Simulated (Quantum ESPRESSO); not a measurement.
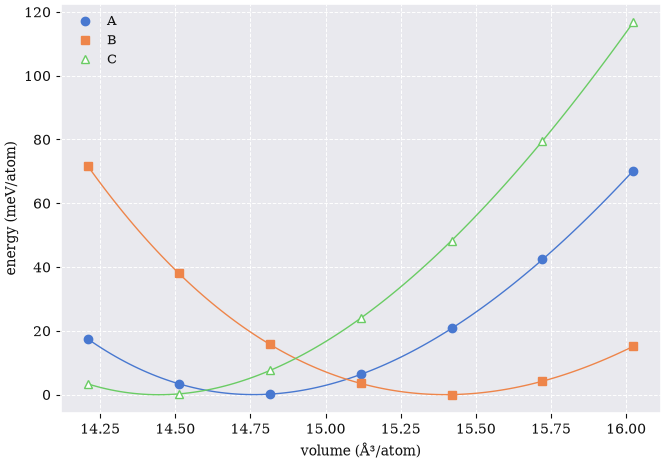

The plot gives the computed energy against volume, with one curve for each functional, for PdPt (space group R-3m). The labels are replaced by letters. In alphabetical order the cases are: LDA; PBE; PBEsol.

Computed with Quantum ESPRESSO 7.5: plane-wave DFT, no spin polarisation; energies at scaled volumes of the given cell, shape and fractions fixed, counted from the fit's minimum, third-order Birch-Murnaghan fit. All runs: no spin polarisation.

```tsv
setting	value
k mesh	11×11×11
occupations	Fermi–Dirac
smearing width	0.05 eV
```

> Which letter stands for which functional?

A: PBEsol; B: PBE; C: LDA.

Caveats: spin-orbit coupling left out, heavy elements; shape and atomic fractions are frozen while scaling, which makes layered, chain and framework solids too stiff.

Run times: 24 timed runs behind this (inputs of 2 atoms) needed 32 s to 6.8 min of wall time each (median 34 s), on 2 MPI ranks of Intel Xeon 6975P-C (Granite Rapids). The hosts were shared with other jobs.
